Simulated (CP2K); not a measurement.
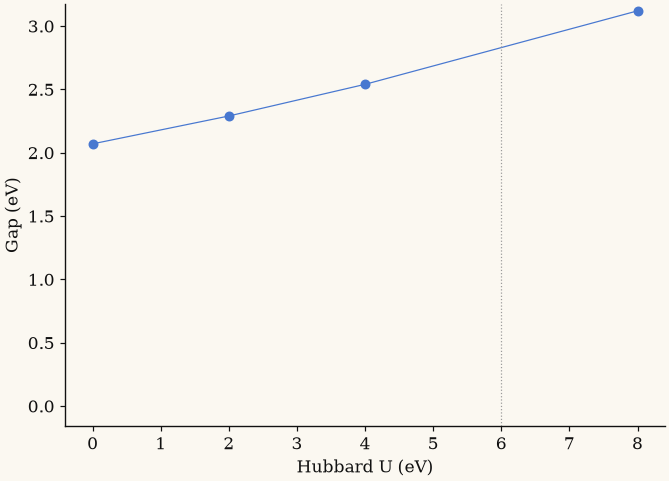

Band gap on the k mesh against U. One run is left out (dotted line).

System: anatase TiO2, space group I4_1/amd (No. 141), 6 atoms in the primitive cell; a = 3.784 Å, c = 9.515 Å (tetragonal axes). A Hubbard U on Ti d is varied. Level of theory: PBE, GTH_POTENTIALS Ti GTH-PBE-q12, O GTH-PBE-q6; DZVP-MOLOPT-SR-GTH basis, no spin polarisation, no spin-orbit coupling, 8×8×8 k mesh, Fermi-Dirac smearing of 0.05 eV; code CP2K 2026.2.

| U (eV) | gap (eV) |
| --- | --- |
| 0 | 2.07 |
| 2 | 2.29 |
| 4 | 2.54 |
| 8 | 3.12 |

Q: Estimate the gap at U = 6 eV.

A: A parabola through the gapped points gives 2.82 eV; the run gives 2.81 eV.

The gap goes from 2.07 eV at U = 0 eV to 3.12 eV at U = 8 eV. It grows by about 0.13 eV for each eV of U.

The basis of atomic orbitals isn't converged, which shifts gaps and empty levels. LDA, GGA and most meta-GGA functionals understate gaps. The size of a U depends on the program's projectors, so values don't carry over to other programs.

Wall-clock times with 6 atoms in the input: PBE single point, 72 s; PBE+U single point (4 runs), 77 to 86 s each. They ran on 4 MPI ranks of Intel Xeon Platinum 8259CL (Skylake/Cascade Lake). Each time covers all that its run computed. The hosts were shared with other jobs.
